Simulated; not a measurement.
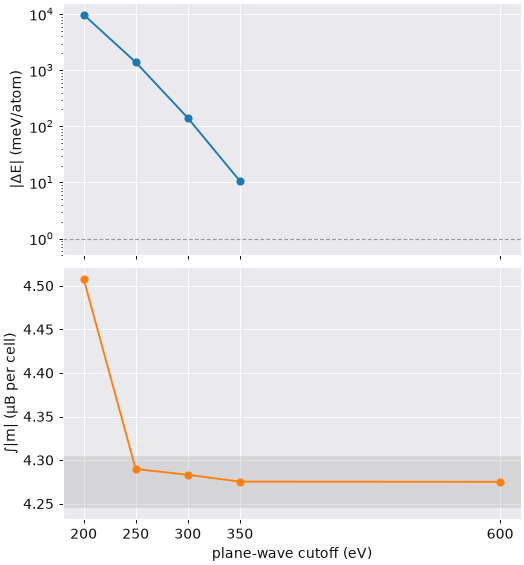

Scan of the plane-wave cutoff (density cutoff scaled with it).
The run: MnPt (P1, 2 atoms in the cell), by DFT PBE, scalar-relativistic, plane waves, PAW; 10×10×8 k-mesh, Gaussian smearing of 0.1 eV, collinear spins.
ΔE is the free energy less its value at the largest setting, 600 eV.
Dashed lines or grey bands mark the tolerance: 1 meV/atom and 0.03 μB per cell.
The atoms sit off their equilibrium sites.

From which setting is the free energy converged to 1 meV/atom?

The free energy at the last setting but one, 350 eV, is still more than 1 meV/atom from the largest setting's value, so the scan doesn't show it converged. It is off by 9800 meV/atom at 200 eV, 140 meV/atom at 300 eV and 11 meV/atom at 350 eV (always above it). The smaller bases give higher energies, which fall towards the limit as the basis grows.

How does the absolute moment ∫|m| behave (tolerance 0.03 μB per cell)?

The absolute moment ∫|m| is within 0.03 μB per cell of the largest setting's value from 250 eV on. It is 4.51 μB per cell at 200 eV and 4.28 μB per cell at 600 eV.

Time and hardware: 5 timed runs behind this (PBE single point; inputs of 2 atoms) needed 44 s to 2.2 min of wall time each (median 61 s), on one thread of Arm Neoverse V1. The hosts were shared with other jobs. The program was a development build.
